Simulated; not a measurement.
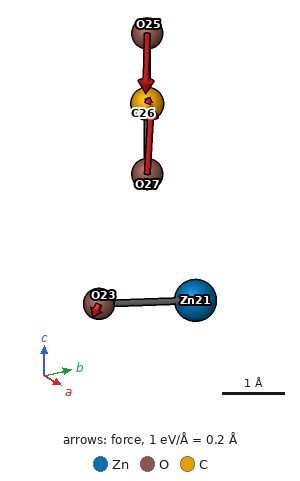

Starting geometry of a slab of composition Zn₁₂CO₁₄ (cut from the P6_3mc phase) with the computed forces as red arrows. Style: ball-and-stick. Shown: the atoms within 5.0 Å of the atom that moves most (axes of the 1 × 2 repeat of the cell, outlined in the plane, without the vacuum (origin shifted)), from a free direction.

Case: 1 CO2 a cell, upright, over a bridge O-Zn site. The slab is the (1 0 0) face of ZnO with CO2 on it. 12 atoms are held fixed.

Level of theory: DFT PBE, scalar-relativistic, plane waves, PAW. Set-up: plane-wave cutoff 420 eV; k-point mesh 3 × 3 × 1; occupations gaussian; smearing width 0.05 eV; no spin polarisation; dipole correction; atoms relaxed in a fixed cell; force threshold 0.04 eV/Å; at most 100 steps.

### Is this structure relaxed? If not, where do the atoms go?

It isn't relaxed: the largest force vector, on O27, is 6.18 eV/Å. The final displacements follow the starting forces only in part (cosine between the two patterns 0.49). After 20 geometry steps the energy has fallen by 0.933 eV per cell of the calculation. Largest force component left free by the constraints: 6.2 eV/Å at the start, 0.013 eV/Å at the end. The atom that moves furthest is O25 (1.61 Å at 42° to the normal (−c side)). Largest moves by element: O 1.61 Å, C 0.50 Å, Zn 0.05 Å. The cell stays as it was. Among the contacts that change: O25–C26 1.238 → 1.165 Å, C26–O27 1.238 → 1.177 Å, Zn21–O23 1.863 → 1.880 Å. Among the angles between lasting bonds that change: O25–C26–O27 180.0° → 177.4°. Cost: 7.2 min on 4 threads of Arm Neoverse V2 (shared host), peak memory 2.5 GiB.

Limits of the set-up: the periodic images lie only 5.3 Å apart, so the values are limited by the cell's size.
